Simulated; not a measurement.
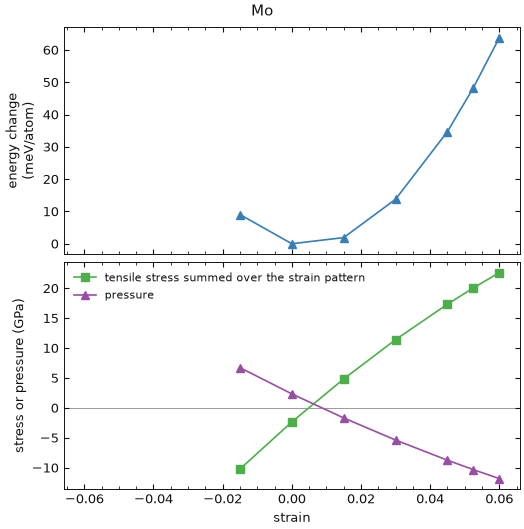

Plotted: energy change, tensile stress summed over the strain pattern and pressure against strain for Mo, space group Im-3m (No. 229).

The given structure:
```yaml
crystal:
  lattice:
    - [-1.57100, 1.57100, 1.57100]
    - [1.57100, -1.57100, 1.57100]
    - [1.57100, 1.57100, -1.57100]
  atoms:
    - { symbol: Mo, position: [0.00000, 0.00000, 0.00000] }
```

Method: homogeneous strain of a crystal along one Voigt pattern with engineering shear, fractional coordinates fixed, by plane-wave density functional theory with PAW datasets, free energies less that of the undisturbed cell, pressure positive in compression; scalar-relativistic. Level: r2SCAN, no spin polarisation.

```json
{"setting": "wave cutoff", "value": "500 eV"}
{"setting": "k mesh", "value": "22×22×22"}
{"setting": "occupations", "value": "Gaussian"}
{"setting": "smearing width", "value": "0.15 eV"}
{"setting": "k shift", "value": "(0, 0, 0) (mesh steps)"}
{"setting": "start", "value": "as given"}
{"setting": "strain pattern", "value": "(0, 1, 0, 0, 0, 0) (xx yy zz yz xz xy with engineering shear)"}
```

The points at strain −0.0600, −0.0450 and −0.0300 are left out of the plot. What values does the calculation give there?

| strain | energy change (meV/atom) | tensile stress summed over the strain pattern (GPa) | pressure (GPa) |
| --- | --- | --- | --- |
| −0.0600 | 113 | −38.4 | 22.6 |
| −0.0450 | 64 | −28.3 | 16.8 |
| −0.0300 | 30 | −18.9 | 11.5 |

Keep in mind: reference crystal is not relaxed.

Timing: 10 of the runs behind this (r2SCAN single point) took 9.9 to 41 s of wall time each (median 32 s), on one thread of Arm Neoverse V1 or Intel Xeon at 2.5 GHz (Skylake/Cascade Lake). Launch command: `dft run input.yaml --threads 1 --pin off --max-ram 2560MiB --backend cpu --events-out ev --progress --plain --runs-dir out`. The hosts were shared, and the program was a development build.
